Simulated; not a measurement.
Geometry relaxation of AlPt

The run: geometry relaxation of AlPt (P2₁3, 8 atoms in the cell). Method and program: DFT PBE, scalar-relativistic, plane waves, PAW, no spin polarisation.

The structure derives from a Materials Project entry.

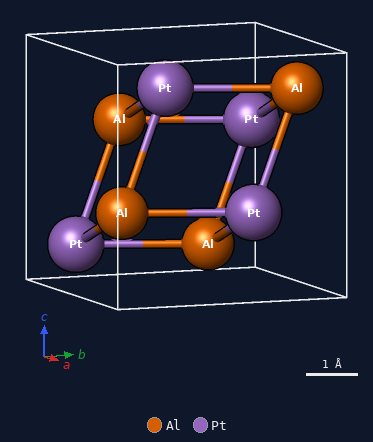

Fig. 1: The starting structure (ball-and-stick view of the cell of the calculation, seen slightly off an axis).

## The input
```yaml
crystal:
  lattice:
    - [4.8830622344, 0.0, 0.0]
    - [0.0, 4.8830622344, 0.0]
    - [0.0, 0.0, 4.8830622344]
  atoms:
    - { symbol: Al, position: [0.8440394562, 0.8440394562, 0.8440394562] }
    - { symbol: Al, position: [0.6559605438, 0.1559605438, 0.3440394562] }
    - { symbol: Al, position: [0.3440394562, 0.6559605438, 0.1559605438] }
    - { symbol: Al, position: [0.1559605438, 0.3440394562, 0.6559605438] }
    - { symbol: Pt, position: [0.1548328676, 0.1548328676, 0.1548328676] }
    - { symbol: Pt, position: [0.3451671324, 0.8451671324, 0.6548328676] }
    - { symbol: Pt, position: [0.6548328676, 0.3451671324, 0.8451671324] }
    - { symbol: Pt, position: [0.8451671324, 0.6548328676, 0.3451671324] }
basis:
  ecutwfc: 420
  ecutrho_ratio: 4
kpoints:
  mp_grid: { grid: [8, 8, 8] }
hamiltonian:
  xc: pbe
scf:
  occupations: { method: gaussian, width: 0.05 }
output:
  forces: true
  stress: true
  eigenvalues: true
relax:
  f_tol: 0.01
  max_steps: 40
```

Run on 2 threads of AMD EPYC (Zen 3), 189 GiB of memory available, shared host.

Launch command:
```bash
dft run input.yaml --threads 2 --pin off --max-ram 5120MiB --backend cpu --events-out ev --progress --plain --runs-dir out
```

## Output
```
Warning: output.stress: scf.convergence.dr2_threshold = 1e-7 eV (the SCF's general default) is looser than the 8e-10 eV advised for a printed stress (1e-10 eV for each atom of the cell: 8). What an SCF threshold leaves in a stress goes as its square root, and in the free energy as the threshold itself, and one threshold admits the most on a small cell: of the crystals measured, under no hybrid functional and no lock of the moments, on runs that ended without the residual-converged pass, on stresses that held no estimate of that error, the worst erred by over 100 MPa in a component at 1e-7 eV an atom and by under 5 at 1e-10. Every solve of this run answers to scf.convergence.dr2_threshold, and the tensor of one is reported: a single SCF on the reported geometry and on this run's grids (its basis.xc_grid and basis.ecutrho_ratio typed), with scf.convergence.dr2_threshold at 8e-10 eV or tighter, prints it and tightens no other solve. Else set scf.convergence.dr2_threshold to 8e-10 eV or tighter. The threshold is an SCF's pass mark: one that does not reach it within its budget of iterations ends unconverged, or closes short of it on a stop that the run arms, and scf.convergence.dr2_threshold's page says what that costs each kind of run
Engine: dft, x86_64-unknown-linux-gnu
Pseudopotentials: kind: paw
Pseudopotential: Al, paw, valence charge 3, recommended cutoff 420 eV (normal), Al.paw
Pseudopotential: Pt, paw, valence charge 18, recommended cutoff 420 eV (normal), Pt.paw
Functional definition: PBE
  parameter kappa = 0.804
  parameter beta = 0.06672455060314922
  exchange = pbe_x(kappa = kappa, mu = beta*pi^2/3)
  correlation = pbe_c(beta = beta)
Crystal: 8 atoms, lattice volume = 116.433 Å³
Basis set: ecut = 420 eV, 2301 PW (Γ), exchange–correlation on 72×72×72 points (8 copies of the dense FFT grid, shifted against one another)
Bands: 51, of which v1, the nominal top of the filled ones, is band 42 counted from 1 (41 counted from 0)
Symmetry: 12 space group operations
Space group: P213 (ITA 198), of the structure as read, at distance tolerance 4.9e-5 Å
k-points: 45 of 512 (time reversal used)
Non-local potential: Al, projectors of the file, l = 0: 2, l = 1: 2, l = 2: 1
Non-local potential: Pt, projectors of the file, l = 0: 3, l = 1: 2, l = 2: 2, l = 3: 1
PAW form: soft (Blöchl's): semilocal exchange-correlation on the pseudo side does not see the compensation charge
PAW one-centre angular grid: Al, 110 points (default); XC on 64 Gauss nodes
PAW one-centre angular grid: Pt, 590 points (default); XC on 64 Gauss nodes
Initial density: superposition of atomic densities (neutral atoms: chi_scale 0, normalization atom), corrected by the library's trained network
Initial wavefunctions: pseudopotential atomic-orbital guess
Functional: x = pbe(κ = 0.804, μ = 0.2195149727645171), c = pbe(β = 0.06672455060314922)
SCF iter   1: F=—  HF=-52250.319446 eV  |F-HF|=—  |Δ(HF+E_count)|=         —  Δρ=4.40e-3  dr2=1.47e-2  ethr=1.77e-3  ⟨swp⟩=7.0  Hψ=9263  notcnv=0  defer=21
preconditioner: auto → Kerker (q_TF=auto, 2.584 Å⁻¹)  [metal: Δε(μ)=0.013 eV  Ē_g=8.036 eV  σ=0.050 eV  W_gap=0.15  n_scr=32 (ndim 8)  ℏωp=24.8 eV  f_vac=0.000  D(μ)=2.43/eV (n_scr^D=18)]
SCF iter   2: F=—  HF=-52250.319304 eV  |F-HF|=—  |Δ(HF+E_count)|=   1.42e-4  Δρ=2.31e-3  dr2=2.67e-3  ethr=1.75e-5  ⟨swp⟩=2.0  Hψ=2976  notcnv=0  defer=69
SCF iter   3: F=—  HF=-52250.319703 eV  |F-HF|=—  |Δ(HF+E_count)|=   3.99e-4  Δρ=7.17e-4  dr2=3.74e-4  ethr=3.18e-6  ⟨swp⟩=1.0  Hψ=2177  notcnv=0  defer=69
SCF iter   4: F=—  HF=-52250.319555 eV  |F-HF|=—  |Δ(HF+E_count)|=   1.48e-4  Δρ=1.12e-4  dr2=1.15e-5  ethr=4.45e-7  ⟨swp⟩=2.2  Hψ=3294  notcnv=0  defer=69
iter 5 did not close the SCF: its close was put off for the readings that it lacked (scf_convergence_deferred on its scf_iter line)
SCF iter   5: F=-52250.319552 eV  HF=-52250.319553 eV  |F-HF|=2.48e-7  |Δ(HF+E_count)|=   2.11e-6  Δρ=2.16e-5  dr2=4.57e-7  ethr=1.36e-8  ⟨swp⟩=2.0  Hψ=3327  notcnv=0  defer=69
SCF iter   6: F=-52250.319553 eV  HF=-52250.319553 eV  |F-HF|=1.76e-8  |Δ(HF+E_count)|=   7.10e-8  Δρ=4.87e-6  dr2=2.66e-8  ethr=5.43e-10  ⟨swp⟩=7.1  Hψ=8446  notcnv=0
SCF 1 converged in 6 iterations: F = -52250.319553 eV  dr2 = 2.66e-8
  greatest PAW one-centre occupation: 1.000 electrons in one spin orbital (limit 2), on the Pt atom at site 6 (counted from 0), in its partial waves of l = 0
relax step   1: F+E_penalty+E_count = -52250.31955260 eV  Δ(F+E_penalty+E_count) = +0.000e0 eV  max|allowed force component| = 1.056e-2 eV/Å  Δτ_max = 0.0000 Å  (6 SCF iters, dr2 threshold 2.50e-6 eV, accepted)
Initial density: handed on by an earlier stage of this run
Initial wavefunctions: those handed on with the density
iter 1 solved again at ethr=1.42e-8 eV; its pass at ethr=3.10e-3 eV (dr2=1.19e-5 eV) is discarded
SCF iter   1: F=—  HF=-52250.319805 eV  |F-HF|=—  |Δ(HF+E_count)|=         —  Δρ=1.56e-4  dr2=1.24e-5  ethr=1.42e-8  ⟨swp⟩=2.2  Hψ=6825  notcnv=0  defer=114
preconditioner: auto → Kerker (q_TF=auto, 2.584 Å⁻¹)  [metal: Δε(μ)=0.015 eV  Ē_g=8.025 eV  σ=0.050 eV  W_gap=0.17  n_scr=32 (ndim 8)  ℏωp=24.8 eV  f_vac=0.000  D(μ)=2.32/eV (n_scr^D=18)]
SCF iter   2: F=—  HF=-52250.319665 eV  |F-HF|=—  |Δ(HF+E_count)|=   1.41e-4  Δρ=9.11e-5  dr2=4.75e-6  ethr=1.42e-8  ⟨swp⟩=1.0  Hψ=2177  notcnv=0  defer=114
SCF iter   3: F=-52250.319664 eV  HF=-52250.319664 eV  |F-HF|=2.68e-8  |Δ(HF+E_count)|=   6.33e-7  Δρ=9.17e-6  dr2=9.15e-8  ethr=1.19e-10  ⟨swp⟩=7.1  Hψ=10308  notcnv=0
SCF 2 converged in 3 iterations: F = -52250.319664 eV  dr2 = 9.15e-8
  greatest PAW one-centre occupation: 1.000 electrons in one spin orbital (limit 2), on the Pt atom at site 7 (counted from 0), in its partial waves of l = 0
relax step   2: F+E_penalty+E_count = -52250.31966423 eV  Δ(F+E_penalty+E_count) = -1.116e-4 eV  max|allowed force component| = 1.913e-3 eV/Å  Δτ_max = 0.0018 Å  (3 SCF iters, accepted)
SCF converged after 3 iterations
Free energy (F): -52250.319664 eV
Harris-Foulkes:  -52250.319664 eV  (|F-HF|=2.68e-8)
Internal energy: -52250.316757 eV  (E = F + TS)
E sigma→0 (E₀):  -52250.318211 eV
Entropy (-TS):   -0.002907 eV (-0.363 meV/atom)
Fermi energy:    16.698210 eV
--- Per-component energies (eV) ---
  E_band       = -872.740140
  E_kinetic    = 2659.672112
  E_local      = -8688.610813  (includes V_loc(G=0)·N_el)
  E_nonlocal   = 833.525917
  E_hartree    = 3416.171589
  E_xc         = -1215.620009
  E_vxc        = -1339.989150  (∫ρ·V_xc dr)
  E_paw        = -39685.503508  (= ΣΔE_a)
  E_vpaw       = -1169.687101  (= ΣTr[D̂ρ^β])
  E_aug_tail   = 0.000773  (compensation charges beyond the density's cutoff)
  E_ewald      = -9569.952816
  E_smearing   = -0.002907  (= −TS)
  E_closure    = 0.000000  (closes the sum)
  Σ components = -52250.319664   (vs F -52250.319664, Δ=0.00e0)
--- Forces (eV/Å), atoms counted from 1 ---
  atom   1  Al     0.00171878     0.00171878     0.00171878
  atom   2  Al    -0.00171878    -0.00171878     0.00171878
  atom   3  Al     0.00171878    -0.00171878    -0.00171878
  atom   4  Al    -0.00171878     0.00171878    -0.00171878
  atom   5  Pt    -0.00191299    -0.00191299    -0.00191299
  atom   6  Pt     0.00191299     0.00191299    -0.00191299
  atom   7  Pt    -0.00191299     0.00191299     0.00191299
  atom   8  Pt     0.00191299    -0.00191299     0.00191299
  max |Σ_I F_I| component: 7.29e-17 eV/Å
--- Stress (GPa, compression-positive) ---
        3.922295      -0.000000       0.000000
       -0.000000       3.922295      -0.000000
        0.000000       0.000000       3.922295
  P = ⅓ Tr σ = 3.9223 GPa (39.223 kbar)
--- Band table (eV; the first three rows and the last of 45) ---
  k-point 0: bands = ["-81.9244", "-81.9182", "-81.9182", "-81.9182", "-36.2325", "-36.2325", "-36.2325", "-36.1811", "-36.1811", "-36.1811", "-36.1754", "-36.1320", "-36.1320", "-36.1079", "-36.1079", "-36.1079", "5.5520", "9.8382", "9.8382", "9.8382", "11.3070", "11.3070", "11.3070", "11.7832", "11.7832", "11.7832", "12.1706", "12.6469", "12.6469", "12.6697", "12.6697", "12.6697", "13.6294", "13.6294", "13.6294", "14.6659", "14.6659", "14.9934", "14.9934", "14.9934", "16.5081", "16.5081", "16.5081", "20.9067", "20.9067", "20.9067", "21.0821", "21.0821", "21.2808", "21.8291", "21.8291"]
  k-point 1: bands = ["-81.9242", "-81.9190", "-81.9182", "-81.9178", "-36.2374", "-36.2333", "-36.2257", "-36.1896", "-36.1835", "-36.1767", "-36.1703", "-36.1313", "-36.1298", "-36.1096", "-36.1094", "-36.1073", "5.6668", "9.5357", "9.8656", "9.9642", "11.1644", "11.2511", "11.4102", "11.6135", "11.7408", "12.1097", "12.2761", "12.3187", "12.3944", "12.5892", "12.8227", "13.0017", "13.5163", "13.6508", "13.8577", "14.5911", "14.6126", "14.6330", "14.9582", "15.4414", "16.1167", "16.4119", "17.3061", "20.0794", "20.3578", "20.4369", "20.5074", "20.9601", "21.2982", "21.8002", "22.0401"]
  k-point 2: bands = ["-81.9237", "-81.9199", "-81.9180", "-81.9175", "-36.2401", "-36.2353", "-36.2177", "-36.1949", "-36.1892", "-36.1806", "-36.1583", "-36.1296", "-36.1248", "-36.1135", "-36.1121", "-36.1080", "6.0062", "8.9312", "9.9261", "10.0339", "10.9318", "11.1555", "11.5597", "11.6957", "11.7292", "12.0565", "12.0878", "12.3340", "12.3552", "12.7804", "12.8922", "13.2877", "13.4739", "13.6981", "14.1351", "14.2720", "14.4703", "14.4907", "15.0944", "15.2877", "16.1515", "16.2929", "18.1580", "19.3134", "19.4293", "19.8708", "19.9458", "21.0320", "21.5479", "21.7774", "22.1599"]
  k-point 44: bands = ["-81.9198", "-81.9198", "-81.9198", "-81.9198", "-36.2282", "-36.2282", "-36.2282", "-36.2282", "-36.1639", "-36.1639", "-36.1639", "-36.1639", "-36.1093", "-36.1093", "-36.1093", "-36.1093", "9.3883", "9.3883", "9.3883", "9.3883", "10.7131", "10.7131", "10.7131", "10.7131", "11.9148", "11.9148", "11.9148", "11.9148", "12.3916", "12.3916", "12.3916", "12.3916", "14.0276", "14.0276", "14.0276", "14.0276", "14.2422", "14.2422", "14.2422", "14.2422", "15.9184", "15.9184", "15.9184", "15.9184", "23.2196", "23.2196", "23.2196", "23.2196", "23.8538", "23.8538", "23.8538"]
--- Relaxed structure (2 steps of the walk, 2 accepted, 0 SCFs on fresh bases) ---
  F+E_penalty+E_count = -52250.31966423 eV   max|allowed force component| = 1.913e-3 eV/Å
  atoms:
    - { symbol: Al, position: [0.8442474007812732, 0.8442474007812732, 0.8442474007812732] }
    - { symbol: Al, position: [0.6557525992187269, 0.1557525992187269, 0.3442474007812731] }
    - { symbol: Al, position: [0.3442474007812731, 0.6557525992187269, 0.1557525992187269] }
    - { symbol: Al, position: [0.1557525992187269, 0.3442474007812731, 0.6557525992187269] }
    - { symbol: Pt, position: [0.1546824615086791, 0.1546824615086791, 0.1546824615086791] }
    - { symbol: Pt, position: [0.34531753849132096, 0.8453175384913209, 0.6546824615086791] }
    - { symbol: Pt, position: [0.6546824615086791, 0.34531753849132096, 0.8453175384913209] }
    - { symbol: Pt, position: [0.8453175384913209, 0.6546824615086791, 0.34531753849132096] }
```

## Trajectory as extended XYZ (Å, eV, eV/Å), 2 frames, from step=1 to step=2
```
8
Lattice="4.8831 0.0000 0.0000 0.0000 4.8831 0.0000 0.0000 0.0000 4.8831" Properties=species:S:1:pos:R:3:forces:R:3 step=1 energy=-52250.31955
Al    4.1215    4.1215    4.1215    0.0106   0.0106   0.0106
Al    3.2031    0.7616    1.6800   -0.0106  -0.0106   0.0106
Al    1.6800    3.2031    0.7616    0.0106  -0.0106  -0.0106
Al    0.7616    1.6800    3.2031   -0.0106   0.0106  -0.0106
Pt    0.7561    0.7561    0.7561   -0.0064  -0.0064  -0.0064
Pt    1.6855    4.1270    3.1976    0.0064   0.0064  -0.0064
Pt    3.1976    1.6855    4.1270   -0.0064   0.0064   0.0064
Pt    4.1270    3.1976    1.6855    0.0064  -0.0064   0.0064
8
Lattice="4.8831 0.0000 0.0000 0.0000 4.8831 0.0000 0.0000 0.0000 4.8831" Properties=species:S:1:pos:R:3:forces:R:3 step=2 energy=-52250.31966
Al    4.1225    4.1225    4.1225    0.0017   0.0017   0.0017
Al    3.2021    0.7605    1.6810   -0.0017  -0.0017   0.0017
Al    1.6810    3.2021    0.7605    0.0017  -0.0017  -0.0017
Al    0.7605    1.6810    3.2021   -0.0017   0.0017  -0.0017
Pt    0.7553    0.7553    0.7553   -0.0019  -0.0019  -0.0019
Pt    1.6862    4.1277    3.1969    0.0019   0.0019  -0.0019
Pt    3.1969    1.6862    4.1277   -0.0019   0.0019   0.0019
Pt    4.1277    3.1969    1.6862    0.0019  -0.0019   0.0019
```

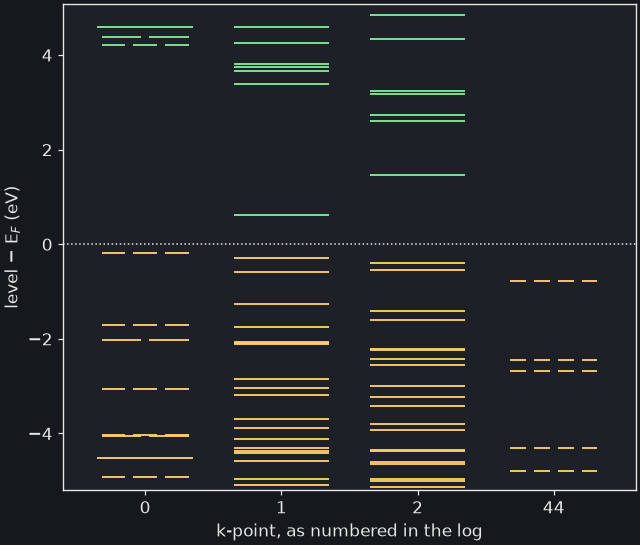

Fig. 2: Kohn–Sham levels near the Fermi level (dotted) at the few k-points that the log prints; levels within 0.02 eV of each other stand side by side. The system is metallic on the full mesh.

## Key numbers

- outcome: converged
- space group (tolerance 0.01 Å): P2₁3 (198)
- electrons treated: 84
- free energy: −52250.3197 eV
- Fermi energy: 16.698 eV
- gap on the k-point mesh: none (metallic)
- pressure: 3.92 GPa
- final volume: 116.43 Å³
- largest force (length of the vector) at the end: 0.003 eV/Å
- final cell: a = 4.883 Å, b = 4.883 Å, c = 4.883 Å, α = 90.00°, β = 90.00°, γ = 90.00°
- wall time: 51 s (CPU time 97 s)
- peak memory: 0.52 GiB

## Notes

Warnings of the run: the SCF threshold is looser than advised for the printed stress. Spin–orbit coupling is left out, which matters for Pt.
